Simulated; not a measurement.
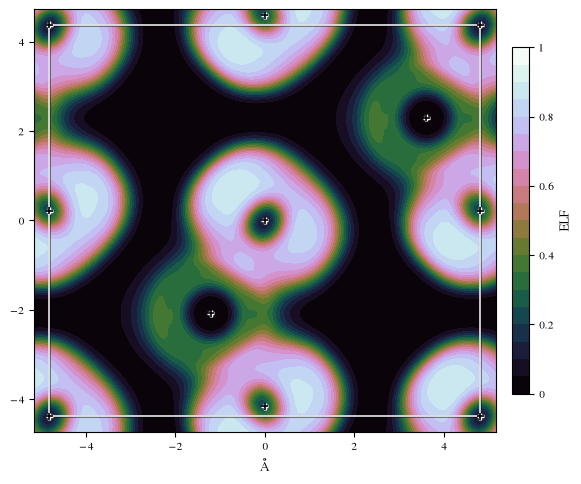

The ELF on a plane through atoms (crosses mark nuclei in the plane).

Method: DFT PBE, scalar-relativistic, plane waves, PAW.

Candidates:
A. CaSi₂, a = 3.89 Å, b = 3.89 Å, c = 4.93 Å, α = 90.00°, β = 90.00°, γ = 120.00°. Space group P-3m1; started from the CaSi2 prototype.
B. GeSe₂, a = 6.19 Å, b = 6.19 Å, c = 9.64 Å, α = 90.00°, β = 90.00°, γ = 90.00°. Space group I-42d; started from the GeSe2 prototype; changed on purpose from its base cell (volume × 1.040).

### Which system is this?

Candidate B: GeSe₂ on the (110) plane of the conventional cell, which holds Ge and Se. Ge–Se (2.41 Å): the ELF is about 0.75 at the midpoint.

Wall-clock times: PBE single point (3 atoms), 12 s; PBE fixed-volume relaxation (6 atoms), 1.8 min. They ran on 4 threads of Arm Neoverse V2. This isn't a like-for-like benchmark. The hosts were shared, and the program was a development build.
